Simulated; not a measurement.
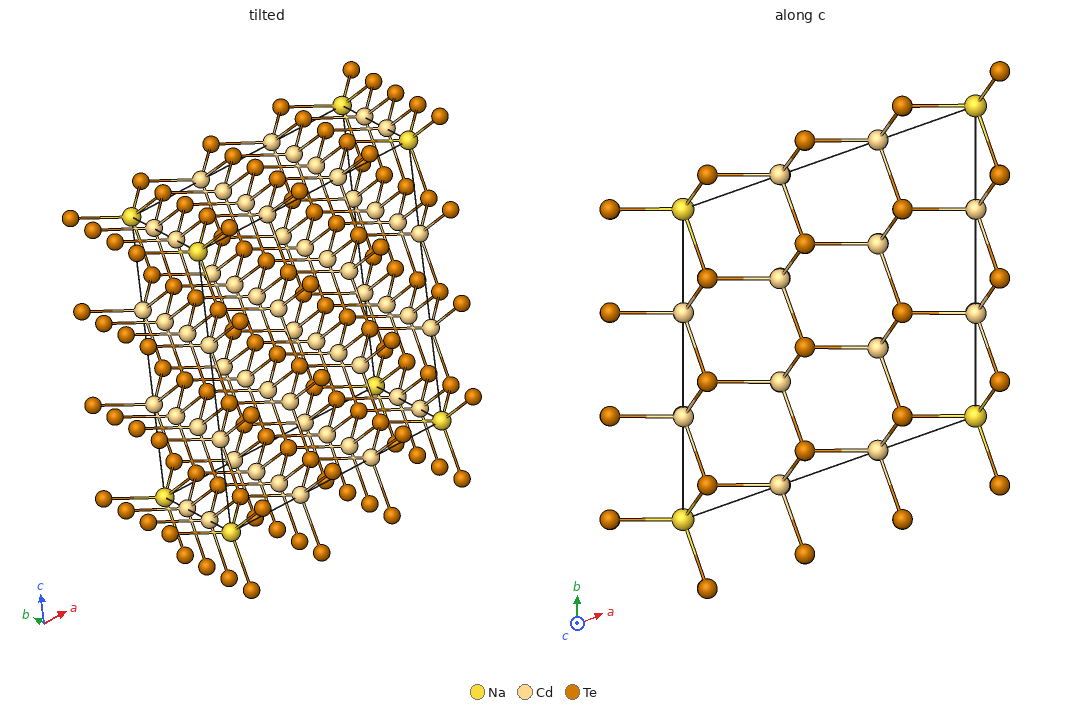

A ball-and-stick rendering, viewed slightly off an axis and along the c axis. Lines trace the edges of the simulation cell. Some neighbours outside the box are added.

Bonds shown: Cd–Te up to 3.43 Å, Na–Te up to 3.44 Å (cut-off distances).

The composition is NaCd26Te27.

**What is Na bonded to?**

Each Na has four Te in a tetrahedral arrangement.

**Describe the environment of the Cd atoms.**

Each Cd has four Te in a tetrahedral arrangement.

**How far does the bonding extend?**

The bonds build a three-dimensional framework.

The structure was taken from a structure as deposited in the Crystallography Open Database, repeated into a supercell with a point defect put in. The atoms were relaxed in a fixed cell with DFT, PBE, plane-wave PAW, scalar-relativistic, frozen cores.

At this level of theory the cell isn't at rest (compressed, at 8 GPa), so its distances can differ from those at equilibrium, the more so the softer the solid.

The run behind this (54 atoms in its input) took 1.7 min of wall time on 4 threads of AMD EPYC 9R45 (Zen 5), with a peak memory of 5.9 GiB. The host was shared with other jobs. The program was a development build.
